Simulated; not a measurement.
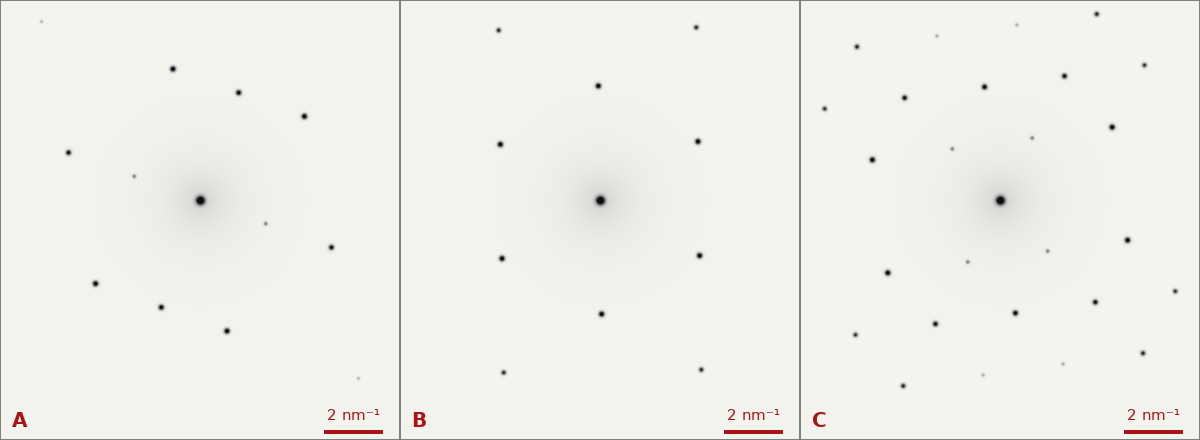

Simulated selected-area electron diffraction patterns (300 kV, kinematic approximation, thin crystal, B = 0.5 Å² for all atoms).

All three come from LuNi2, space group Fd-3m (No. 227), a = 7.08 Å. Structure: the input geometry of an electronic-structure calculation (not necessarily at equilibrium).

Q: Assign the zone axes [110], [111], [211] to A, B and C.

A: A is [211]: rectangular net of -1 1 1 at d = 4.09 Å and 0 -2 2 at d = 2.50 Å, at 90.0°. B is [111]: hexagonal net of -2 2 0 at d = 2.50 Å and -2 0 2 at d = 2.50 Å, at 60.0°. C is [110]: centred rectangular net of -1 1 -1 at d = 4.09 Å and -1 1 1 at d = 4.09 Å, at 70.5°.

Time and hardware: the run behind this (6 atoms in its input) took 33 s of wall time on 2 threads (processor not recorded). The program was a development build.
